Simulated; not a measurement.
## Field-gradient calculation of Zr8AsO15 (charge −1) (part 2 of 2)

Zr8AsO15 (defect cell, 24 atoms in the cell, total charge −1); DFT, PBE, plane waves, PAW, Ueff = 40 eV on Zr d, no spin polarisation; cutoff 420 eV, 3×3×3 k-mesh, Fermi–Dirac smearing of 0.01 eV. The structure derives from an entry of the Crystallography Open Database. Some settings of this run were made unusual or wrong on purpose.

Geometry of the input (Å; fractional positions):
```
-0.8478  5.2023  5.2552
4.3009  0.0000  5.2552
5.1487  5.2023  0.0000
Zr 0.9862  0.2228  0.0534
Zr 0.4863  0.7228  0.5534
Zr 0.0534  0.2376  0.4862
Zr 0.5535  0.7375  0.9862
Zr 0.5138  0.2772  0.4465
Zr 0.0138  0.7772  0.9465
Zr 0.4465  0.2625  0.0137
Zr 0.9466  0.7624  0.5137
O  0.3930  0.0861  0.3629
O  0.8931  0.5861  0.8628
O  0.8628  0.1580  0.3930
O  0.3628  0.6579  0.8930
O  0.1069  0.4138  0.1371
O  0.6069  0.9138  0.6371
O  0.6371  0.3421  0.1069
O  0.1371  0.8420  0.6069
As 0.3042  0.0421  0.0273
O  0.8042  0.5421  0.5273
O  0.0273  0.1264  0.8042
O  0.5273  0.6264  0.3042
O  0.1958  0.4579  0.4727
O  0.6958  0.9579  0.9727
O  0.4727  0.3736  0.6958
O  0.9727  0.8736  0.1958
```

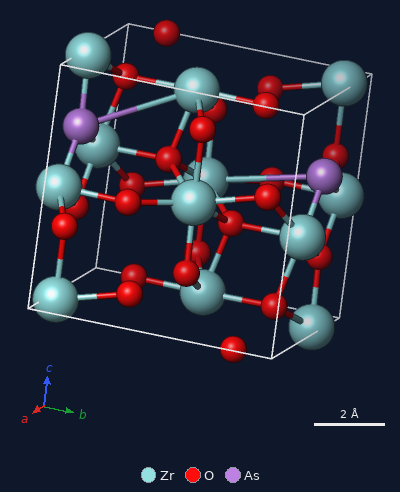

**Figure 1.** The input geometry (ball-and-stick view of the reduced cell, seen slightly off an axis).

### Output, continued
```
--- PAW observables at the nuclei: V_zz in 10²¹ V/m², potentials from the cell's mean, atoms counted from 1 ---
  atom   1  Zr V_zz =   -17.331448   η = 0.2442   by run symmetry: allowed   C_q = +73.7568 MHz
            electrostatic potential = -5923.580969 V   contact ρ = 490588.729734 e/Å³
  atom   2  Zr V_zz =    +4.835055   η = 0.1467   by run symmetry: allowed   C_q = -20.5764 MHz
            electrostatic potential = -5922.227266 V   contact ρ = 490574.067808 e/Å³
  atom   3  Zr V_zz =    +4.849185   η = 0.4485   by run symmetry: allowed   C_q = -20.6365 MHz
            electrostatic potential = -5922.222884 V   contact ρ = 490573.687674 e/Å³
  atom   4  Zr V_zz =   -17.534099   η = 0.4488   by run symmetry: allowed   C_q = +74.6192 MHz
            electrostatic potential = -5923.482457 V   contact ρ = 490587.346818 e/Å³
  atom   5  Zr V_zz =    +4.520270   η = 0.1409   by run symmetry: allowed   C_q = -19.2367 MHz
            electrostatic potential = -5922.264306 V   contact ρ = 490573.882194 e/Å³
  atom   6  Zr V_zz =    +4.807890   η = 0.4872   by run symmetry: allowed   C_q = -20.4608 MHz
            electrostatic potential = -5922.338806 V   contact ρ = 490574.538804 e/Å³
  atom   7  Zr V_zz =   -12.444883   η = 0.2069   by run symmetry: allowed   C_q = +52.9612 MHz
            electrostatic potential = -5923.264694 V   contact ρ = 490582.796018 e/Å³
  atom   8  Zr V_zz =    +4.639376   η = 0.2861   by run symmetry: allowed   C_q = -19.7436 MHz
            electrostatic potential = -5922.216232 V   contact ρ = 490573.797073 e/Å³
  atom   9  O  V_zz =    -1.433330   η = 0.6050   by run symmetry: allowed   C_q = +0.8865 MHz
            electrostatic potential = -633.521710 V   contact ρ = 2157.227102 e/Å³
  atom  10  O  V_zz =    -1.109280   η = 0.9467   by run symmetry: allowed   C_q = +0.6861 MHz
            electrostatic potential = -633.546937 V   contact ρ = 2157.027968 e/Å³
  atom  11  O  V_zz =    -1.073132   η = 0.8648   by run symmetry: allowed   C_q = +0.6638 MHz
            electrostatic potential = -633.478468 V   contact ρ = 2157.167052 e/Å³
  atom  12  O  V_zz =    -1.888177   η = 0.5196   by run symmetry: allowed   C_q = +1.1679 MHz
            electrostatic potential = -633.694632 V   contact ρ = 2157.279360 e/Å³
  atom  13  O  V_zz =    -1.867125   η = 0.3339   by run symmetry: allowed   C_q = +1.1549 MHz
            electrostatic potential = -633.778421 V   contact ρ = 2157.840133 e/Å³
  atom  14  O  V_zz =    -1.218032   η = 0.7964   by run symmetry: allowed   C_q = +0.7534 MHz
            electrostatic potential = -633.506825 V   contact ρ = 2157.262969 e/Å³
  atom  15  O  V_zz =    -1.286208   η = 0.5622   by run symmetry: allowed   C_q = +0.7955 MHz
            electrostatic potential = -633.575852 V   contact ρ = 2156.842594 e/Å³
  atom  16  O  V_zz =    +1.124499   η = 0.4824   by run symmetry: allowed   C_q = -0.6955 MHz
            electrostatic potential = -633.356181 V   contact ρ = 2157.051259 e/Å³
  atom  17  As V_zz =   +11.841249   η = 0.7929   by run symmetry: allowed   C_q = +89.0456 MHz
            electrostatic potential = -4526.277574 V   contact ρ = 235514.992346 e/Å³
  atom  18  O  V_zz =    +1.382380   η = 0.7454   by run symmetry: allowed   C_q = -0.8550 MHz
            electrostatic potential = -634.295442 V   contact ρ = 2156.997182 e/Å³
  atom  19  O  V_zz =    -1.579813   η = 0.9062   by run symmetry: allowed   C_q = +0.9771 MHz
            electrostatic potential = -634.618269 V   contact ρ = 2157.350862 e/Å³
  atom  20  O  V_zz =    +1.782396   η = 0.5749   by run symmetry: allowed   C_q = -1.1025 MHz
            electrostatic potential = -634.602668 V   contact ρ = 2157.250596 e/Å³
  atom  21  O  V_zz =    +1.458426   η = 0.9001   by run symmetry: allowed   C_q = -0.9021 MHz
            electrostatic potential = -634.364130 V   contact ρ = 2156.943618 e/Å³
  atom  22  O  V_zz =    +1.495390   η = 0.2349   by run symmetry: allowed   C_q = -0.9249 MHz
            electrostatic potential = -634.704546 V   contact ρ = 2157.730733 e/Å³
  atom  23  O  V_zz =    +1.723766   η = 0.7393   by run symmetry: allowed   C_q = -1.0662 MHz
            electrostatic potential = -634.642367 V   contact ρ = 2157.311591 e/Å³
  atom  24  O  V_zz =    -1.592327   η = 0.9225   by run symmetry: allowed   C_q = +0.9849 MHz
            electrostatic potential = -634.665778 V   contact ρ = 2157.480992 e/Å³
--- Band table (eV; the first three rows and the last of 14) ---
  k-point 0: bands = ["-39.9453", "-39.8741", "-39.8704", "-39.8545", "-39.7465", "-39.3344", "-39.3176", "-39.2551", "-18.5552", "-17.9991", "-17.9866", "-17.9375", "-17.9301", "-17.8925", "-17.8389", "-17.8176", "-17.8004", "-17.7045", "-17.6813", "-17.6591", "-17.6428", "-17.6145", "-17.6038", "-17.5963", "-17.5806", "-17.5436", "-17.3915", "-17.2928", "-17.2400", "-17.1357", "-17.1184", "-17.0638", "-16.8182", "-16.7867", "-16.6899", "-16.5652", "-16.3537", "-4.4503", "-2.4809", "-2.3988", "-2.3546", "-2.3271", "-2.2492", "-2.1191", "-1.9161", "-1.5213", "-1.4325", "-1.2684", "-0.8399", "-0.6927", "-0.6211", "-0.4775", "6.4536", "9.0538", "9.1629", "9.6211", "9.8040", "9.8928", "10.1605", "10.1942", "10.3660", "10.4727", "10.5274", "10.6788", "10.7286", "10.7837", "10.8657", "10.9604", "11.3214", "11.4845", "11.5114", "11.7791", "11.8082", "11.8248", "11.8647", "11.8900", "11.9777", "12.3379", "12.4337", "12.4667", "12.6122", "12.6482", "12.6761", "12.7328", "12.9127", "12.9783", "12.9966", "13.0286", "13.0463", "13.0562", "13.1234", "13.3944", "13.4038", "13.4483", "13.4626", "13.5987", "13.6995", "13.9814", "16.0468", "16.1886", "16.4964", "18.7851", "22.2090", "22.3160", "22.4555", "22.8231", "23.1540", "23.5490", "23.6260", "23.8029", "23.9691", "24.3952", "24.9865", "25.0448", "25.1936", "25.4176", "25.5635", "25.8013", "26.2790", "26.5437", "27.0116", "27.3711", "27.5546", "27.5979", "27.6221"]
  k-point 1: bands = ["-39.9494", "-39.8923", "-39.8883", "-39.8630", "-39.7939", "-39.3679", "-39.3391", "-39.2771", "-18.5509", "-18.0000", "-17.9652", "-17.9103", "-17.8930", "-17.8784", "-17.7996", "-17.7581", "-17.7437", "-17.7022", "-17.6782", "-17.6562", "-17.6448", "-17.6270", "-17.6127", "-17.6025", "-17.5944", "-17.5456", "-17.3844", "-17.2892", "-17.2345", "-17.1425", "-17.1234", "-17.0627", "-16.8116", "-16.7837", "-16.6892", "-16.5624", "-16.3515", "-4.1355", "-3.2644", "-2.3948", "-2.2971", "-2.1960", "-2.0442", "-1.8719", "-1.6681", "-1.5436", "-1.4217", "-1.1939", "-0.8780", "-0.7772", "-0.5087", "-0.4279", "6.5111", "9.2234", "9.3815", "9.5282", "9.6058", "9.7637", "9.9428", "10.4382", "10.5076", "10.5714", "10.6289", "10.6655", "10.8378", "10.8916", "11.0729", "11.1556", "11.2537", "11.3845", "11.5958", "11.6480", "11.7179", "11.8827", "12.0274", "12.0980", "12.2335", "12.2757", "12.3141", "12.4167", "12.5107", "12.5910", "12.6839", "12.7635", "12.8344", "12.8474", "12.8678", "12.9677", "13.0215", "13.1071", "13.1805", "13.2179", "13.3024", "13.4255", "13.4927", "13.5413", "13.7159", "13.8379", "15.9723", "16.0493", "16.4879", "19.7984", "21.4021", "22.2439", "22.3812", "22.7038", "22.8712", "23.1979", "23.3177", "23.7573", "24.1161", "24.3337", "24.4801", "24.9902", "25.1689", "25.5037", "25.8285", "26.1646", "26.3503", "26.7548", "26.8519", "26.9516", "27.1301", "27.2146", "27.3205"]
  k-point 2: bands = ["-39.9474", "-39.9107", "-39.9022", "-39.8792", "-39.8022", "-39.3686", "-39.3447", "-39.2891", "-18.5066", "-18.0549", "-17.9108", "-17.8635", "-17.8559", "-17.8493", "-17.7924", "-17.7793", "-17.7605", "-17.7303", "-17.6852", "-17.6757", "-17.6357", "-17.6263", "-17.6093", "-17.5906", "-17.5865", "-17.5728", "-17.3929", "-17.3007", "-17.2372", "-17.1208", "-17.1095", "-17.0591", "-16.8166", "-16.7870", "-16.7196", "-16.5620", "-16.3341", "-4.0760", "-3.1292", "-2.4547", "-2.3283", "-2.2355", "-2.1342", "-1.9883", "-1.7578", "-1.4934", "-1.3812", "-1.1482", "-0.7752", "-0.7107", "-0.5774", "-0.4927", "6.5052", "9.1657", "9.3734", "9.5618", "9.7451", "9.7949", "10.0654", "10.3639", "10.4487", "10.5248", "10.6588", "10.7432", "10.8310", "10.9047", "11.0000", "11.1712", "11.2052", "11.3426", "11.6048", "11.6697", "11.6981", "11.9066", "11.9636", "12.1308", "12.1724", "12.2618", "12.3440", "12.4221", "12.4983", "12.5950", "12.6671", "12.7259", "12.8037", "12.8776", "12.9233", "12.9397", "13.0489", "13.1521", "13.1648", "13.2336", "13.3184", "13.4473", "13.5588", "13.5977", "13.7308", "13.8784", "15.8572", "16.2460", "16.4287", "19.9159", "21.3961", "21.9979", "22.2584", "22.5346", "22.7819", "23.2325", "23.4479", "23.7850", "24.1265", "24.4909", "24.7356", "25.1008", "25.2545", "25.4078", "25.7238", "25.9923", "26.1471", "26.4946", "26.6377", "26.7987", "26.9855", "27.1710", "27.2927"]
  k-point 13: bands = ["-39.9388", "-39.9287", "-39.9236", "-39.8864", "-39.8273", "-39.3808", "-39.3598", "-39.3004", "-18.5111", "-18.0597", "-17.8622", "-17.8414", "-17.8327", "-17.8127", "-17.7874", "-17.7642", "-17.7575", "-17.7406", "-17.7159", "-17.6835", "-17.6407", "-17.6162", "-17.6011", "-17.5909", "-17.5819", "-17.5730", "-17.3871", "-17.2940", "-17.2370", "-17.1256", "-17.1116", "-17.0616", "-16.8158", "-16.7861", "-16.7178", "-16.5581", "-16.3354", "-3.6823", "-3.5120", "-2.5312", "-2.4747", "-2.2630", "-2.0903", "-1.8901", "-1.7058", "-1.5008", "-1.3191", "-1.0782", "-0.7992", "-0.6034", "-0.5638", "-0.4580", "6.5475", "9.0430", "9.3721", "9.5530", "9.8029", "9.9641", "10.2571", "10.4784", "10.5268", "10.6134", "10.6733", "10.7669", "10.8615", "10.9755", "11.0495", "11.1844", "11.2497", "11.4051", "11.4494", "11.6365", "11.7097", "11.7926", "11.8095", "11.9565", "12.1531", "12.3389", "12.4028", "12.4318", "12.4833", "12.5500", "12.5716", "12.7099", "12.8383", "12.8605", "12.9110", "12.9400", "13.0217", "13.0330", "13.2167", "13.2521", "13.3244", "13.5189", "13.5465", "13.6099", "13.7710", "13.9371", "15.9132", "16.1946", "16.2607", "20.7080", "21.1865", "21.4901", "21.9820", "22.5152", "22.8236", "22.9855", "23.3284", "24.1315", "24.3284", "24.5707", "24.8000", "24.8938", "25.1491", "25.2655", "25.4658", "25.6712", "25.9007", "26.0061", "26.0995", "26.2689", "26.5971", "27.0177", "27.2234"]
Occupation matrices written to [file]
--- Löwdin populations: 24 sites ---
  site symbol       q [e]
     0     Zr      9.1983
     1     Zr      9.0298
     2     Zr      9.0310
     3     Zr      9.1885
     4     Zr      9.0285
     5     Zr      9.0377
     6     Zr      9.1501
     7     Zr      9.0308
     8      O      7.3437
     9      O      7.3361
    10      O      7.3456
    11      O      7.3400
    12      O      7.3433
    13      O      7.3432
    14      O      7.3233
    15      O      7.3477
    16     As     16.7251
    17      O      7.3381
    18      O      7.3280
    19      O      7.3281
    20      O      7.3379
    21      O      7.3307
    22      O      7.3334
    23      O      7.3309
  spilling = 0.012525 (of n_electrons = 202.000000)
```

### What the run reported

- outcome: converged
- electrons treated: 202
- free energy: −46671.2465 eV
- Fermi energy: 17.644 eV
- gap on the k-point mesh: 2.29 eV
- pressure: 112.35 GPa
- field gradient V_zz (10²¹ V/m²): Zr −17.33, Zr 4.84, Zr 4.85, Zr −17.53, Zr 4.52, Zr 4.81, Zr −12.44, Zr 4.64 (the first 8 of 24 sites)
- largest force (length of the vector): 19.462 eV/Å
- hardware: 1 thread of Arm Neoverse V1, 24 GiB of memory available, shared host
- wall time: 3.3 min
- peak memory: 0.99 GiB

### What went wrong

A setting was made wrong on purpose: an enormous or negative U (`hamiltonian.hubbard`). Such a U drives the occupations to unphysical values. The program still converged, but the numbers can't be taken as results for the intended system. Warnings of the run: the field gradients leave out spin–orbit coupling.
